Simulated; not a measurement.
# Two runs on SnSe

System: SnSe (Fm-3m, 2 atoms in the cell).
Method of the first run: Kohn-Sham DFT of a periodic cell, RPBE with D3(BJ), built-in PAW, no spin polarisation.

The structure derives from an entry of the Crystallography Open Database. Text and figures count atoms from 1; the logs count them from 0 in places.

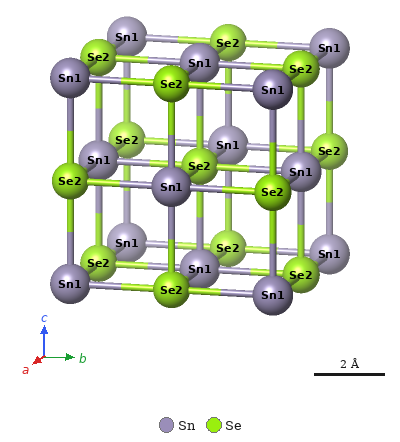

The input geometry (ball-and-stick view of the cell 4 times as large as that of the calculation, set on its symmetry axes, seen slightly off an axis; atoms are numbered from 1 in the order of the input). Near neighbours in the crystal (not all of them lie inside the picture): Sn has 6 Se at 3.01 Å; Se has 6 Sn at 3.01 Å.

## Input, the first run
```yaml
crystal:
  lattice:
    - [0.0, 3.01, 3.01]
    - [3.01, 0.0, 3.01]
    - [3.01, 3.01, 0.0]
  atoms:
    - { symbol: Sn, position: [0.0, 0.0, 0.0] }
    - { symbol: Se, position: [0.5, 0.5, 0.5] }
hamiltonian:
  xc: rpbe
  pseudopotentials: { kind: paw }
  dispersion: d3bj
kpoints:
  mp_grid: { grid: [8, 8, 8] }
scf:
  occupations: { method: fermi_dirac, width: 0.05 }
output:
  forces: true
  stress: true
relax:
  f_tol: 0.01
  max_steps: 40
  cell: { stress_tol: 0.05 }
```

Command:
```bash
dft run input.yaml --threads 2 --pin off --max-ram 5632MiB --backend cpu --events-out ev --progress --plain --runs-dir out
```

Hardware: 2 threads of Arm Neoverse V1, 24 GiB of memory available, shared host.

## Output, shortened to warnings, some set-up lines, iterations and results (the first run)
```
Basis set: ecut = 420 eV, 1067 PW (Γ), exchange–correlation on 60×60×60 points (8 copies of the dense FFT grid, shifted against one another)
Symmetry: 48 space group operations
k-points: 29 of 512
Initial density: superposition of atomic densities (neutral atoms: chi_scale 0, normalization atom), corrected by the library's trained network
[...]
SCF iter   1: F=—  HF=-11511.783584 eV  |F-HF|=—  |Δ(HF+E_count)|=         —  Δρ=2.20e-3  dr2=2.07e-3  ethr=1.77e-3  ⟨swp⟩=5.9  Hψ=2647  notcnv=0
SCF iter   2: F=—  HF=-11511.782287 eV  |F-HF|=—  |Δ(HF+E_count)|=   1.30e-3  Δρ=9.36e-4  dr2=2.78e-4  ethr=6.90e-6  ⟨swp⟩=2.0  Hψ=1241  notcnv=0
SCF iter   3: F=—  HF=-11511.782328 eV  |F-HF|=—  |Δ(HF+E_count)|=   4.11e-5  Δρ=3.94e-4  dr2=6.36e-5  ethr=9.26e-7  ⟨swp⟩=2.1  Hψ=985  notcnv=0
SCF iter   4: F=—  HF=-11511.782359 eV  |F-HF|=—  |Δ(HF+E_count)|=   3.05e-5  Δρ=1.03e-4  dr2=8.48e-6  ethr=2.12e-7  ⟨swp⟩=2.0  Hψ=695  notcnv=0
SCF iter   5: F=—  HF=-11511.782356 eV  |F-HF|=—  |Δ(HF+E_count)|=   2.27e-6  Δρ=2.16e-5  dr2=4.02e-7  ethr=2.83e-8  ⟨swp⟩=2.0  Hψ=836  notcnv=0
[... 38 lines ...]
SCF iter   4: F=—  HF=-11512.185682 eV  |F-HF|=—  |Δ(HF+E_count)|=   1.29e-7  Δρ=2.38e-6  dr2=1.04e-9  ethr=7.19e-11  ⟨swp⟩=2.1  Hψ=970  notcnv=0
SCF iter   5: F=—  HF=-11512.185682 eV  |F-HF|=—  |Δ(HF+E_count)|=   1.22e-9  Δρ=3.45e-7  dr2=3.19e-11  ethr=3.48e-12  ⟨swp⟩=2.1  Hψ=975  notcnv=0
SCF iter   6: F=-11512.185682 eV  HF=-11512.185682 eV  |F-HF|=3.64e-12  |Δ(HF+E_count)|=  2.55e-11  Δρ=5.11e-8  dr2=5.62e-13  ethr=1.00e-12  ⟨swp⟩=5.7  Hψ=2325  notcnv=0
SCF 6 converged in 6 iterations: F = -11512.185682 eV  dr2 = 5.62e-13
relax step   6: F+E_penalty+E_count = -11512.18568238 eV  Δ(F+E_penalty+E_count) = +1.598e-3 eV  max|allowed force component| = 1.049e-29 eV/Å  Δτ_max = 0.0000 Å  P = -0.003 …
basis re-selected at this cell: Δ(F+E_penalty+E_count) = +1.598e-3 eV, ΔP = -0.000 GPa vs the last step (what re-selecting the basis moved, of the pressure what is left beyond the Pulay correction that the steps carried, after the strain that the cell walked since its last selection, with what the …
SCF converged after 6 iterations
Free energy (F): -11512.185682 eV
Harris-Foulkes:  -11512.185682 eV  (|F-HF|=3.64e-12)
Internal energy: -11512.185439 eV  (E = F + TS)
E sigma→0 (E₀):  -11512.185561 eV
Entropy (-TS):   -0.000243 eV (-0.122 meV/atom)
Fermi energy:    13.028231 eV
--- Per-component energies (eV) ---
  E_band       = -389.796461
  E_kinetic    = 309.107965
  E_local      = -2982.261379  (includes V_loc(G=0)·N_el)
  E_nonlocal   = -630.518918
  E_hartree    = 1620.445600
  E_xc         = -490.968890
  E_vxc        = -197.768501  (∫ρ·V_xc dr)
  E_paw        = -6058.128597  (= ΣΔE_a)
  E_vpaw       = -129.246242  (= ΣTr[D̂ρ^β])
  E_aug_tail   = -0.000593  (compensation charges beyond the density's cutoff)
  E_ewald      = -3275.553773
  E_disp       = -4.058533  (pairwise vdW)
  E_core_change = -0.248322  (= ΣΔE_core)
  E_smearing   = -0.000243  (= −TS)
  E_closure    = -0.000000  (closes the sum)
  Σ components = -11512.185682   (vs F -11512.185682, Δ=0.00e0)
--- Forces (eV/Å), atoms counted from 1 ---
  atom   1  Sn    -0.00000000     0.00000000     0.00000000
  atom   2  Se     0.00000000    -0.00000000    -0.00000000
  max |Σ_I F_I| component: 1.90e-29 eV/Å
--- Stress (GPa, compression-positive) ---
       -0.003063       0.000000      -0.000000
       -0.000000      -0.003063      -0.000000
       -0.000000      -0.000000      -0.003063
  P = ⅓ Tr σ = -0.0031 GPa (-0.031 kbar)
--- Relaxed structure (5 steps of the walk, 5 accepted, 1 SCFs on fresh bases) ---
  F+E_penalty+E_count = -11512.18568238 eV   max|allowed force component| = 1.049e-29 eV/Å   (the final SCF, on the basis selected at the relaxed cell)
  cell:  # Å, volume = 44.5713 Å³
    - [-2.264172641144611e-33, 2.8141140272611618, 2.8141140272611618]
    - [2.8141140272611618, -3.894691690917098e-33, 2.8141140272611618]
[...]
```

The second run used a changed input.

## The two runs side by side

| quantity | the first run | the second run |
| --- | --- | --- |
| outcome | converged | converged |
| free energy per atom (eV) | −5756.0928 | −5754.3744 |
| pressure (GPa) | 0.00 | 0.00 |
| volume per atom (Å³) | 22.29 | 28.74 |
| largest force (eV/Å) | 0.000 | 0.000 |
| SCF iterations | 36 | 28 |
| irreducible k-points | 29 | 29 |
| wall time (shared host) | 5.5 s | 4.1 s |

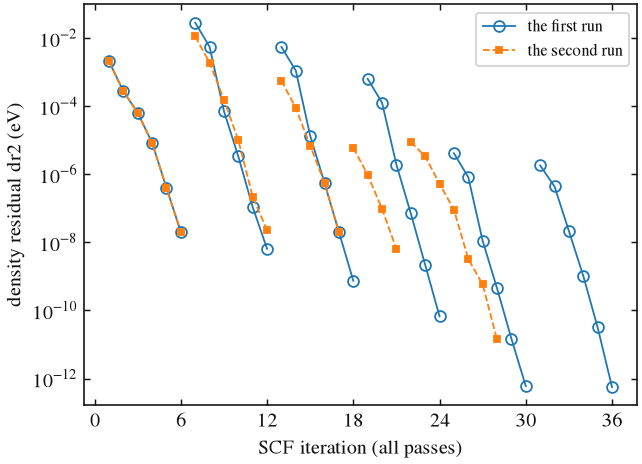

Convergence of the two runs: density residual dr2 against the SCF iteration. A break in a curve parts two SCF passes. The first run takes 36 iterations in all, and the second run takes 28.

Which change of the input explains these differences?

The change (lines with − go, lines with + come):
```diff
-  dispersion: d3bj
```

The total energies belong to different models, so their difference says nothing on which is more stable or more accurate. The volume per atom goes from 22.29 to 28.74 Å³. The SCF takes 28 iterations over all geometry steps against 36.

## Output, shortened to warnings, some set-up lines, iterations and results (the second run)
```
Basis set: ecut = 420 eV, 1067 PW (Γ), exchange–correlation on 60×60×60 points (8 copies of the dense FFT grid, shifted against one another)
Symmetry: 48 space group operations
k-points: 29 of 512
Initial density: superposition of atomic densities (neutral atoms: chi_scale 0, normalization atom), corrected by the library's trained network
[...]
SCF iter   1: F=—  HF=-11508.727404 eV  |F-HF|=—  |Δ(HF+E_count)|=         —  Δρ=2.20e-3  dr2=2.07e-3  ethr=1.77e-3  ⟨swp⟩=5.9  Hψ=2647  notcnv=0
SCF iter   2: F=—  HF=-11508.726107 eV  |F-HF|=—  |Δ(HF+E_count)|=   1.30e-3  Δρ=9.36e-4  dr2=2.78e-4  ethr=6.90e-6  ⟨swp⟩=2.0  Hψ=1241  notcnv=0
SCF iter   3: F=—  HF=-11508.726148 eV  |F-HF|=—  |Δ(HF+E_count)|=   4.11e-5  Δρ=3.94e-4  dr2=6.36e-5  ethr=9.26e-7  ⟨swp⟩=2.1  Hψ=985  notcnv=0
SCF iter   4: F=—  HF=-11508.726179 eV  |F-HF|=—  |Δ(HF+E_count)|=   3.05e-5  Δρ=1.03e-4  dr2=8.48e-6  ethr=2.12e-7  ⟨swp⟩=2.0  Hψ=695  notcnv=0
SCF iter   5: F=—  HF=-11508.726176 eV  |F-HF|=—  |Δ(HF+E_count)|=   2.27e-6  Δρ=2.16e-5  dr2=4.02e-7  ethr=2.83e-8  ⟨swp⟩=2.0  Hψ=836  notcnv=0
[... 28 lines ...]
SCF iter   5: F=—  HF=-11508.748704 eV  |F-HF|=—  |Δ(HF+E_count)|=   3.40e-5  Δρ=3.34e-6  dr2=3.27e-9  ethr=3.04e-10  ⟨swp⟩=3.0  Hψ=980  notcnv=0
SCF iter   6: F=—  HF=-11508.748704 eV  |F-HF|=—  |Δ(HF+E_count)|=   1.20e-7  Δρ=7.70e-7  dr2=5.81e-10  ethr=1.09e-11  ⟨swp⟩=2.1  Hψ=883  notcnv=0
SCF iter   7: F=-11508.748704 eV  HF=-11508.748704 eV  |F-HF|=1.46e-11  |Δ(HF+E_count)|=   2.31e-9  Δρ=1.20e-7  dr2=1.41e-11  ethr=1.00e-12  ⟨swp⟩=4.9  Hψ=2671  notcnv=0
SCF 5 converged in 7 iterations: F = -11508.748704 eV  dr2 = 1.41e-11
relax step   5: F+E_penalty+E_count = -11508.74870413 eV  Δ(F+E_penalty+E_count) = -4.094e-4 eV  max|allowed force component| = 4.043e-30 eV/Å  Δτ_max = 0.0000 Å  P = -0.000 …
basis re-selected at this cell: Δ(F+E_penalty+E_count) = -4.094e-4 eV, ΔP = -0.002 GPa vs the last step (what re-selecting the basis moved, of the pressure what is left beyond the Pulay correction that the steps carried, after the strain that the cell walked since its last selection, with what the …
SCF converged after 7 iterations
Free energy (F): -11508.748704 eV
Harris-Foulkes:  -11508.748704 eV  (|F-HF|=1.46e-11)
Internal energy: -11508.748430 eV  (E = F + TS)
E sigma→0 (E₀):  -11508.748567 eV
Entropy (-TS):   -0.000274 eV (-0.137 meV/atom)
Fermi energy:    8.714510 eV
--- Per-component energies (eV) ---
  E_band       = -492.533662
  E_kinetic    = 301.487097
  E_local      = -3407.694527  (includes V_loc(G=0)·N_el)
  E_nonlocal   = -630.981231
  E_hartree    = 1783.051174
  E_xc         = -487.774782
  E_vxc        = -193.167470  (∫ρ·V_xc dr)
  E_paw        = -6057.383893  (= ΣΔE_a)
  E_vpaw       = -128.279445  (= ΣTr[D̂ρ^β])
  E_aug_tail   = -0.000650  (compensation charges beyond the density's cutoff)
  E_ewald      = -3009.203298
  E_core_change = -0.248322  (= ΣΔE_core)
  E_smearing   = -0.000274  (= −TS)
  E_closure    = -0.000000  (closes the sum)
  Σ components = -11508.748704   (vs F -11508.748704, Δ=0.00e0)
--- Forces (eV/Å), atoms counted from 1 ---
  atom   1  Sn    -0.00000000     0.00000000     0.00000000
  atom   2  Se     0.00000000     0.00000000     0.00000000
  max |Σ_I F_I| component: 6.64e-30 eV/Å
--- Stress (GPa, compression-positive) ---
       -0.000195      -0.000000      -0.000000
       -0.000000      -0.000195      -0.000000
       -0.000000      -0.000000      -0.000195
  P = ⅓ Tr σ = -0.0002 GPa (-0.002 kbar)
--- Relaxed structure (4 steps of the walk, 4 accepted, 1 SCFs on fresh bases) ---
  F+E_penalty+E_count = -11508.74870413 eV   max|allowed force component| = 4.043e-30 eV/Å   (the final SCF, on the basis selected at the relaxed cell)
  cell:  # Å, volume = 57.4850 Å³
    - [-1.7833802115134566e-34, 3.0631967695025533, 3.0631967695025533]
    - [3.0631967695025533, 1.8980260822536076e-33, 3.0631967695025533]
    - [3.0631967695025533, 3.0631967695025533, 2.5094707262010777e-33]
  atoms:
    - { symbol: Sn, position: [-1.4663087893182738e-35, 2.6660159804521535e-36, 3.5991215737968683e-35] }
    - { symbol: Se, position: [0.5, 0.5, 0.5] }
```

For both runs: Points of doubt noted for this run: forces on files of another functional.
